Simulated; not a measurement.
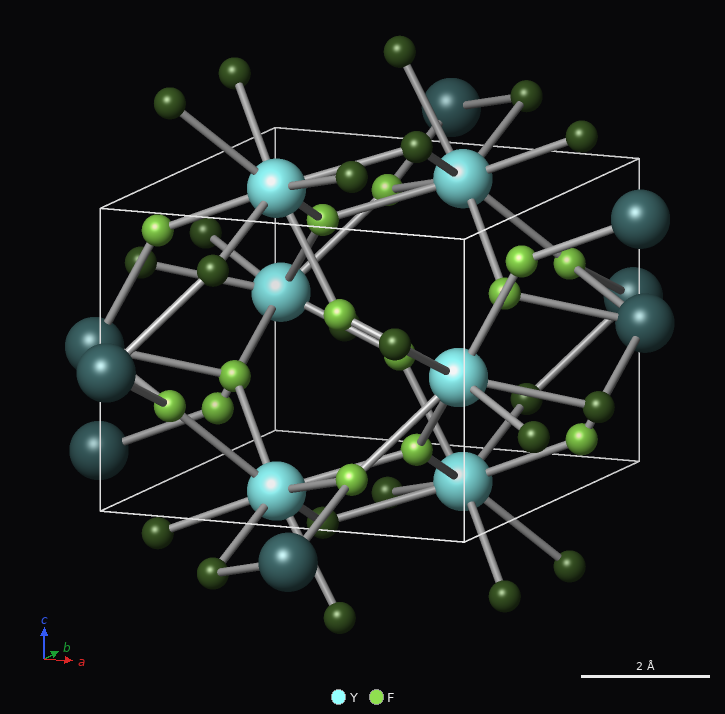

View slightly off an axis, drawn as a ball-and-stick model. Atoms at the boundary of the conventional unit cell (the box) are drawn once for each face, edge or corner they touch. Outside the box, the atoms bonded to those within are drawn, in fainter colours.

YF3, space group Pnma (No. 62), a = 6.189 Å, b = 6.926 Å, c = 4.828 Å, α = 90.00°, β = 90.00°, γ = 90.00°. The cell started as a structure as deposited in the Crystallography Open Database. Earlier steps of the study may have refined or changed the cell and positions. It was the input of a calculation with the program.

This one geometry was computed with an electronic-structure code (DFT, plane waves, PAW) at three levels of theory: r2SCAN, PBE and PBEsol.

> Which level gives the highest pressure at this volume, and what does that say about its equilibrium volume?

Highest: PBE (0.0 GPa), which points to the largest equilibrium volume. Lowest, with the smallest volume: PBEsol (-4.9 GPa). Levels within 0.5 GPa of each other can't be told apart.

> How does the band gap change with the level of theory?

PBEsol: a gap of 7.48 eV, indirect; PBE: a gap of 7.62 eV, indirect; r2SCAN: a gap of 8.38 eV, indirect.

> Collect the results in a table.

| level | cutoff (eV) | k-mesh of the run's cell | gap (eV) | pressure (GPa) |
| --- | --- | --- | --- | --- |
| r2SCAN | 500 | 4×4×6 | 8.38 | -3.5 |
| PBE | 420 | 4×4×6 | 7.62 | 0.0 |
| PBEsol | 420 | 4×4×6 | 7.48 | -4.9 |

Gaps are taken on the k-mesh or band path of each run.

Wall-clock times with 16 atoms in the input: PBEsol single point, 69 s; PBE single point, 70 s; r2SCAN single point, 1.9 min. They ran on 4 threads of Arm Neoverse V1. Launch command: `dft run input.yaml --threads 4 --pin off --max-ram 10240MiB --backend cpu --events-out ev --progress --plain --runs-dir out`. The times give a sense of scale, and aren't a controlled comparison. The hosts were shared with other jobs. The program was a development build.
